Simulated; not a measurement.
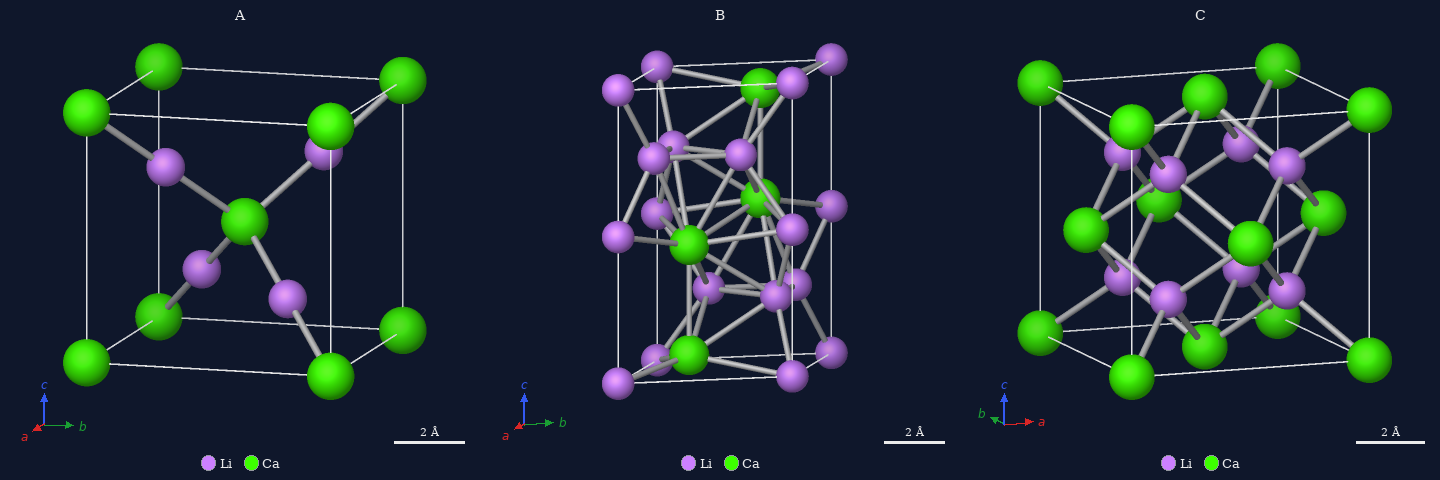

Three structures of Li2Ca, each relaxed to rest (conventional cells in solid outline, small ones repeated, each panel with its own scale). Method: DFT PBE, scalar-relativistic, plane waves, PAW, without spin polarisation.

Name the structure in each panel.

A: cuprite (Cu₂O) type, Pn-3m; B: 12 atoms a cell on a primitive hexagonal lattice, P6_3/mmc; C: antifluorite, Fm-3m.

Rank them by energy, lowest first.

B, then C (+447 meV/atom) and A (+1012 meV/atom), energies at zero smearing.

Collect the results in a table.

| panel | structure | E − E(lowest) (meV/atom) | volume (Å³/atom) | gap (eV) |
| --- | --- | --- | --- | --- |
| B | P6_3/mmc | 0 | 27.7 | metal |
| C | Fm-3m | 447 | 35.8 | metal |
| A | Pn-3m | 1012 | 64.1 | metal |

Some of these may be structure types tried for this composition rather than known phases, and the most stable form need not be among them. Gaps are taken on the k-mesh, the band path or extra points of each run.

Run times: 3 timed runs behind this (PBE cell relaxation; inputs of 3 to 12 atoms) took 7.9 to 27 s of wall time each, on 1 to 2 threads of Arm Neoverse V1 or Intel Xeon Platinum 8488C (Sapphire Rapids). The hosts were shared, so the times are rough. The program was a development build.
